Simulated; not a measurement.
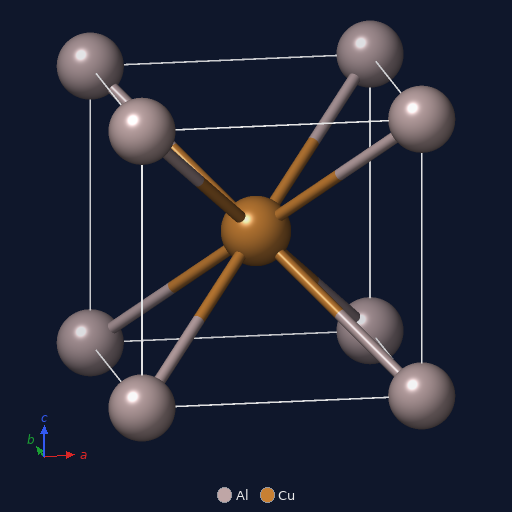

System: AlCu, space group Pm-3m (No. 221). The picture shows the cell.

Starting cell:
```yaml
crystal:
  lattice:
    - [2.99751, 0.00000, 0.00000]
    - [0.00000, 2.99751, 0.00000]
    - [0.00000, 0.00000, 2.99751]
  atoms:
    - { symbol: Al, position: [0.00000, 0.00000, 0.00000] }
    - { symbol: Cu, position: [0.50000, 0.50000, 0.50000] }
```

Method: one atom of a crystal moved over a plane, all else fixed, by plane-wave density functional theory with PAW datasets, free energies less that of the undisturbed cell. Level: PBEsol, no spin polarisation.

| setting | value |
| --- | --- |
| wave cutoff | 420 eV |
| k mesh | 16×16×16 |
| occupations | Gaussian |
| smearing width | 0.15 eV |
| k shift | (0, 0, 0) (mesh steps) |
| start | as given |
| moved atom | 1 |
| direction 1 | (0.7071, 0.7071, 0) (Cartesian unit vector) |
| direction 2 | (0, 0, 1) (Cartesian unit vector) |

Describe the result: the map of the energy change over displacement d2 and displacement d1. The grid: displacement d2 −0.2, −0.1, 0, 0.1, 0.2 Å; displacement d1 −0.2, −0.1, 0, 0.1, 0.2 Å.

At the origin the energy is lower than all eight neighbouring grid points, so a minimum lies at or close to the given structure. The energy change is least, 0.0000 eV/cell, at displacement d2 of 0 Å and displacement d1 of 0 Å, and largest, 0.1627 eV/cell, at displacement d2 of −0.2 Å and displacement d1 of −0.2 Å (and at equivalent points).

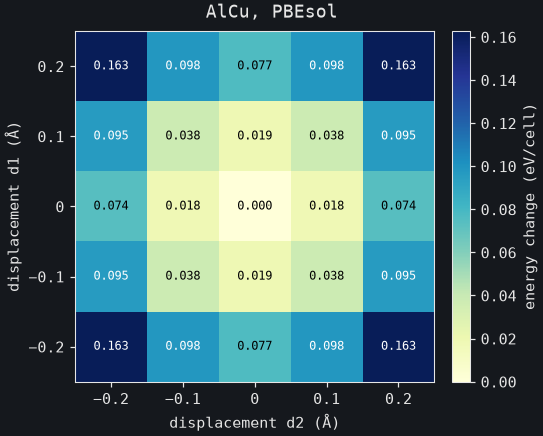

Note: reference crystal is not relaxed.

Time and hardware: 9 of the runs behind this (PBEsol single point; inputs of 2 atoms) took 7.9 s to 1.7 min of wall time each (median 41 s), on one thread of AMD EPYC 7R43 (Zen 3) or Intel Xeon at 2.5 GHz (Skylake/Cascade Lake). Launch command: `dft run input.yaml --threads 1 --pin off --max-ram 2560MiB --backend cpu --events-out ev --progress --plain --runs-dir out`. The hosts were shared, so the times are rough. The program was a development build.
